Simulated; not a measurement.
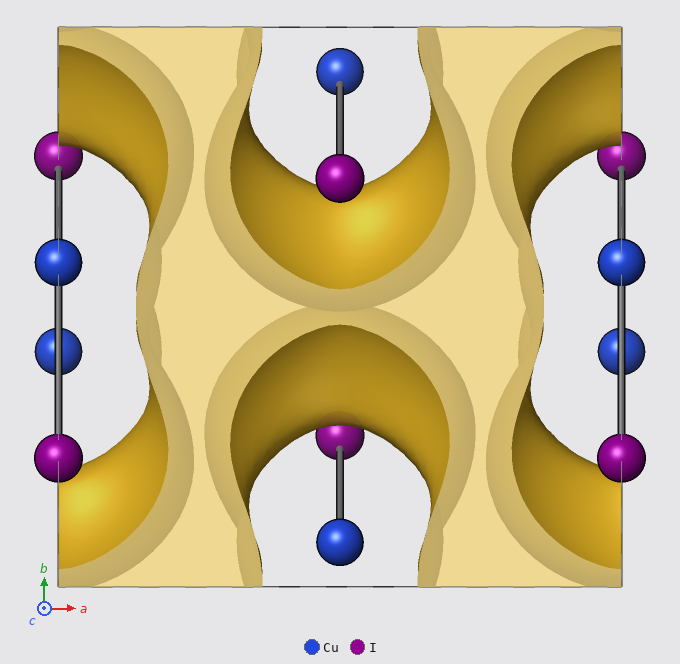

Crystal voids of CuI (Cmcm, No. 63): the yellow surface encloses the regions where the procrystal electron density, the sum of the densities of spherically averaged neutral Hartree-Fock atoms, is below 0.01 e/bohr³ (1×1×2 cells, view along the c axis). No self-consistent density enters. Pale faces close the region where the drawn box cuts it. From Rb on the atoms have core potentials, so only their outer electrons count. The usual level for crystal voids is 0.002 e/bohr³; this crystal has almost no region below it, so a higher level is used, which marks the interstitial space of lowest density.

Origin of the cell: the input geometry of an electronic-structure calculation (not necessarily at equilibrium).

```xyz
8
Lattice="7.4663 0.0000 0.0000 0.0000 7.4222 0.0000 0.0000 0.0000 4.3070" Properties=species:S:1:pos:R:3 pbc="T T T"
Cu    3.7332    0.5905    3.2302
Cu    3.7332    6.8317    1.0767
I     3.7332    5.4179    3.2302
I     3.7332    2.0043    1.0767
Cu    0.0000    4.3016    3.2302
Cu    0.0000    3.1206    1.0767
I     0.0000    1.7068    3.2302
I     0.0000    5.7154    1.0767
```

### What share of the cell is void by this measure?

The voids take about 43 % of the cell (100 Å³ of 238.7 Å³) and are bounded by about 160 Å² of surface per cell.

### Are the voids connected in the whole crystal?

Where they connect, they form a three-dimensional network.

### How low does the density fall, and where?

To about 0.0025 e/bohr³ near 0.19, 0.08, 0.25 (fractional), 2.6 Å from the nearest nucleus.

### At what density do the voids first join through the crystal?

At about 0.0029 e/bohr³, as one-dimensional channels along [001].

Timing: the run behind this (4 atoms in its input) needed 2.3 min of wall time on one thread (processor not recorded). The program was a development build.
